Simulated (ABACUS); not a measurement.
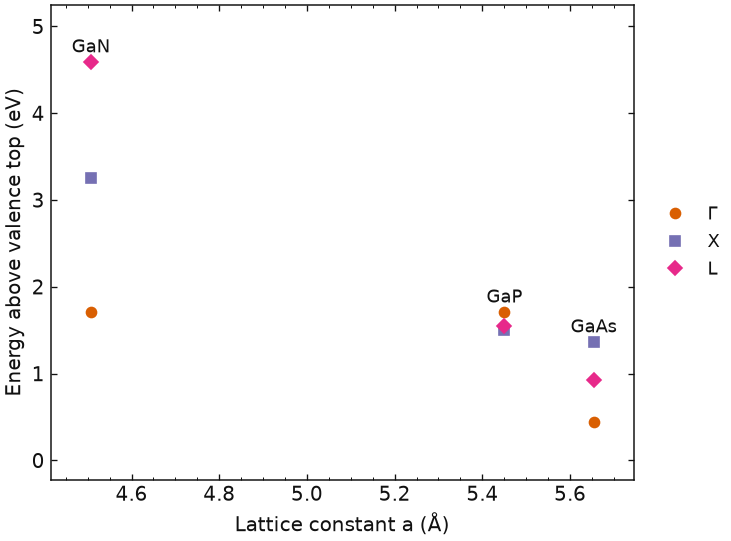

Lowest conduction level at each named k point, counted from the valence-band top at Γ, for three zincblende crystals against the lattice constant, each in its database cell. All by ABACUS with PBEsol, without spin-orbit coupling, no moments; potentials: PseudoDojo NC SR 0.4.1 PBEsol standard (GaN and GaAs); GBRV ultrasoft 1.5 PBE (GaP).

### How does the value at Γ change from N to As?

GaN 1.70, GaP 1.70 and GaAs 0.44 eV: it falls by 1.26 eV overall, and GaN and GaP lie too close to rank.

### With the valence top at Γ, which of these have their lowest conduction level there too?

GaN and GaAs (direct among these points); GaP has it at X or L.

| compound | a (Å) | k mesh | Γ (eV) | X (eV) | L (eV) |
| --- | --- | --- | --- | --- | --- |
| GaN | 4.507 | 8×8×8 | 1.70 | 3.25 | 4.59 |
| GaP | 5.451 | 6×6×6 | 1.70 | 1.50 | 1.55 |
| GaAs | 5.654 | 8×8×8 | 0.44 | 1.36 | 0.93 |

LDA, GGA and most meta-GGA functionals understate gaps. The usual form of GaN is wurtzite. GaP: the potentials were made for another functional. GaP: measured GaP has its conduction bottom near X; the order of its valleys hangs on the functional and the volume. GaAs: spin-orbit coupling is left out, which matters for As. The cells aren't all at rest for this functional, so they lie at different pressures.

Wall time of the runs with 2 atoms in the input: PBEsol single point, 7.3 s; PBEsol band structure (2 runs), 8.8 to 28 s each. They ran on 4 MPI ranks of various AMD EPYC and Intel Xeon processors. Launch command of the longest: `OMP_NUM_THREADS=1 mpirun -np 4 abacus > log`. This isn't a like-for-like benchmark. The hosts were shared with other jobs, which can slow a run.
